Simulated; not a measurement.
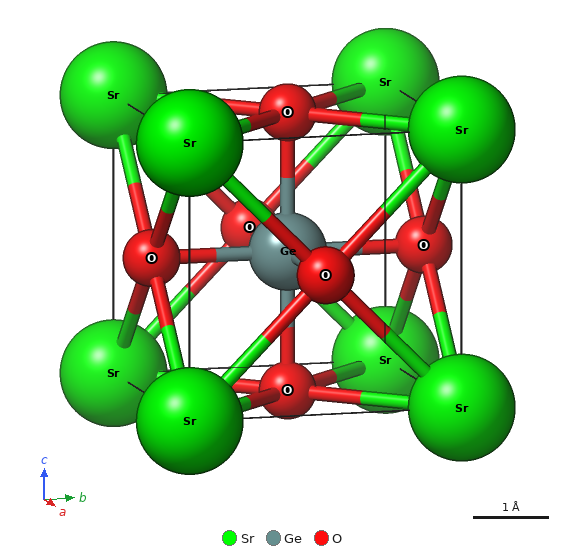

Crystal structure, ball-and-stick style, seen slightly off an axis. The simulation cell is drawn as a box.

```
CELL_PARAMETERS angstrom
3.80226 0.00000 0.00000
0.00000 3.80226 0.00000
0.00000 0.00000 3.80226
ATOMIC_POSITIONS crystal
Sr 0.00000 0.00000 0.00000
Ge 0.50000 0.50000 0.50000
O 0.00000 0.50000 0.50000
O 0.50000 0.00000 0.50000
O 0.50000 0.50000 0.00000
```

Electronic-structure method: unnamed code, DFT, PAW plane waves, PBEsol, spin-orbit. Parameters: a cutoff energy of 420 eV, a 7×7×7 grid in reciprocal space, Fermi-Dirac smearing of 0.03 eV, no moments seeded, so the run stays non-magnetic, spinor wavefunctions.

What does a Bader analysis give?

Sr +1.57 e; Ge +2.43 e; O -1.33 e.

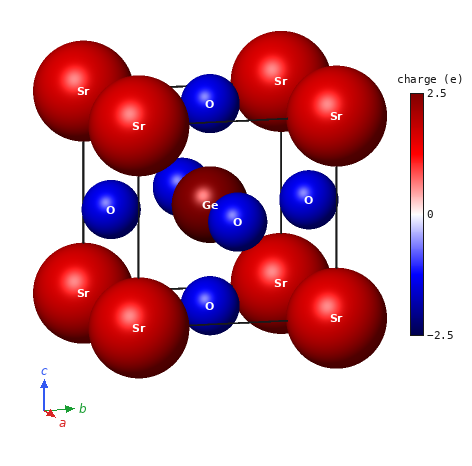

The atoms coloured by those charges.

The picture shows a measured structure from the Crystallography Open Database, scaled to 100.8 % of the listed volume; the geometry isn't optimised. The program was used for an electronic-structure calculation on it.

The run behind this (5 atoms in its input) needed 30 s (wall time) on 2 threads (processor not recorded). The program was a development build.
